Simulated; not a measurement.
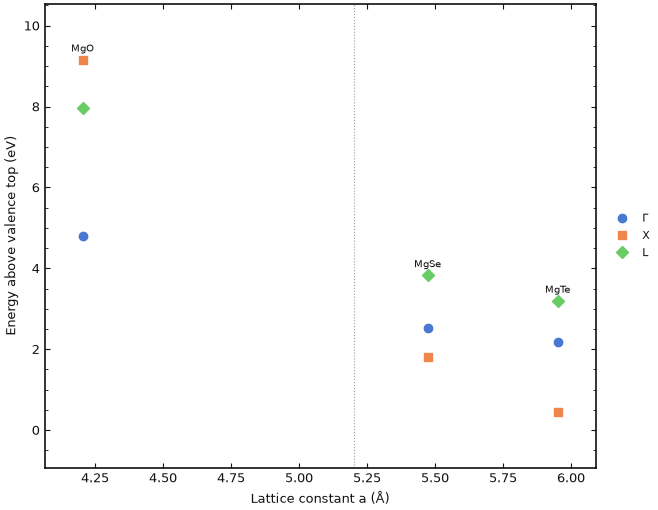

Lowest conduction level at each named k point, counted from the valence-band top at Γ, for four rocksalt crystals against the lattice constant, each in a cell relaxed with r2SCAN. All by the program with PBE, without spin-orbit coupling, no moments; potentials: built-in PAW set.

```
compound  a (Å)    k mesh  Γ (eV)  X (eV)  L (eV)
     MgO  4.204  10×10×10    4.80    9.15    7.95
    MgSe  5.473     8×8×8    2.53    1.80    3.82
    MgTe  5.951     8×8×8    2.18    0.46    3.19
```

> MgS (a = 5.203 Å, dotted line) is left out. Estimate its value at Γ.

A straight line through the other values at Γ gives 3.18 eV. The run gives 3.72 eV at Γ, 2.79 eV at X and 4.55 eV at L, so the line misses by 0.55 eV: a straight line in the lattice constant doesn't capture this level.

> With the valence top at Γ, which of these have their lowest conduction level there too?

MgO (direct among these points); MgS has it at X, MgSe has it at X and MgTe has it at X.

LDA, GGA and most meta-GGA functionals understate gaps. Spin-orbit coupling is left out, which matters for Te and Se. The usual form of MgTe is wurtzite or NiAs-type.

Wall-clock times with 2 atoms in the input: PBE single point, 0.46 s on 4 threads; PBE band structure (3 runs), 1 to 2.5 s each on 2 threads. They ran on Arm Neoverse N1 or Arm Neoverse V1 (where recorded). The times give a sense of scale, and aren't a controlled comparison. Some hosts were shared with other jobs. The program was a development build.
